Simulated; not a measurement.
KCl

Input file:

```
crystal:
  lattice:
    - [0.0, 3.1561, 3.1561]
    - [3.1561, 0.0, 3.1561]
    - [3.1561, 3.1561, 0.0]
  atoms:
    - { symbol: K, position: [0.0163936504, 0.0100567156, -0.0200627357] }
    - { symbol: Cl, position: [0.5, 0.5, 0.5] }
basis:
  ecutwfc: 420
kpoints:
  mp_grid: { grid: [6, 6, 6] }
hamiltonian:
  xc: pbe
scf:
  occupations: { method: gaussian, width: 0.02 }
output:
  forces: true
  stress: true
  eigenvalues: true
  populations: true
  write_density: true
  write_potential: true
  elf: true
  volumetric_format: npy
```

Run with:

```sh
dft run input.yaml --threads 1 --pin off --max-ram 1331MiB --backend cpu --events-out ev --progress --plain --runs-dir out
```

Below, planes, directions and counts refer to the conventional cell (a = 4.46 Å, b = 4.46 Å, c = 4.46 Å, α = 60.00°, β = 60.00°, γ = 60.00°).

Space group P1; changed on purpose from its base cell (one atom moved).

Theory: DFT PBE, scalar-relativistic, plane waves, PAW.

In a PAW calculation such maps are meaningful between the atoms, not at the nuclei.

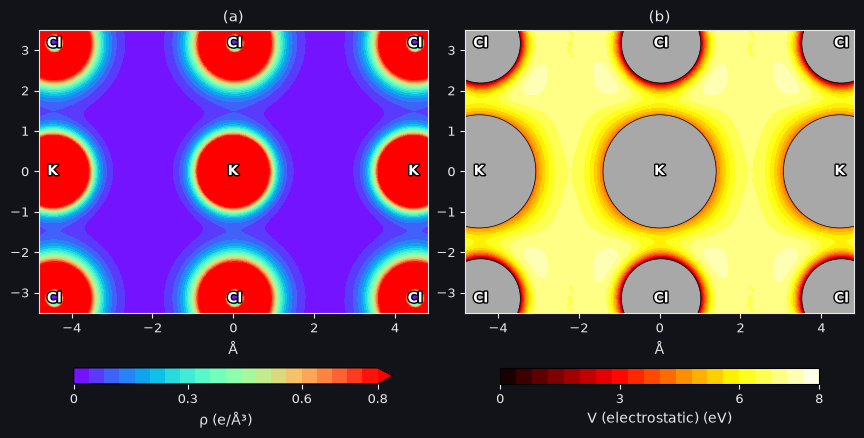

Figure 1. (a) valence charge density (pseudo); (b) electrostatic potential energy of an electron on the (011̄) plane of the conventional cell. Grey discs cover the atomic cores in the potential map.

Describe what can be read from this map.

Answer. The section cuts through K and Cl sites. K–Cl (3.15 Å): the density is about 0.09 e/Å³ at the midpoint. Between the atoms the lowest density in this plane is 0.006 e/Å³. Outside the cores the potential energy rises away from the atoms and is highest about 1.6 Å from the nearest atoms; its zero is arbitrary.

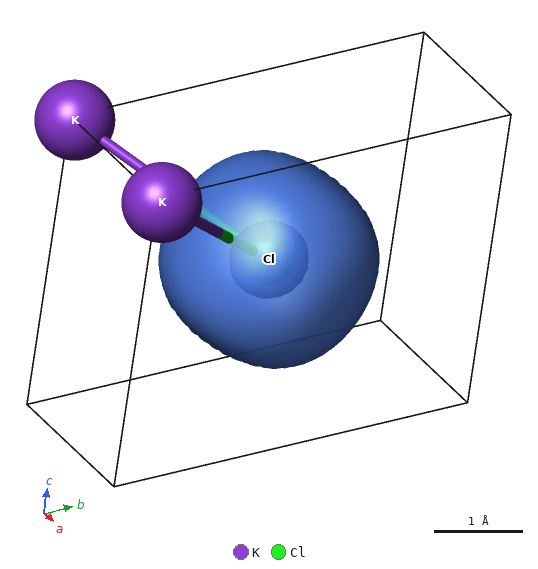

Figure 2. Isosurface of the electron localisation function at 0.75 (blue), seen slightly off an axis. Core shells and regions of very low density are left out. Sticks mark near contacts.

Describe the localisation domains.

Answer. At this value the surface marks out one region wrapped around Cl (its valence shell), counted in one cell of 2 atoms. Any copies at cell faces, edges or corners count once.


K–Cl (3.07 Å): the ELF peaks at about 0.85 in the valence shell of Cl, 0.8 Å from its nucleus, and drops to about 0.05 between the two atoms; a closed-shell, largely ionic contact. K–Cl (3.13 Å): the ELF is about 0.05 at the midpoint: a closed-shell, largely ionic contact.

Does the calculation make it a metal, or give it a gap?

Answer. It is gapped, with a Kohn–Sham gap of 5.2 eV at the computed k-points, an upper bound to the gap of this method.

Cost: the PBE single point behind this (2 atoms in its input) took 15 s (wall time) on one thread (processor not recorded). The program was a development build.
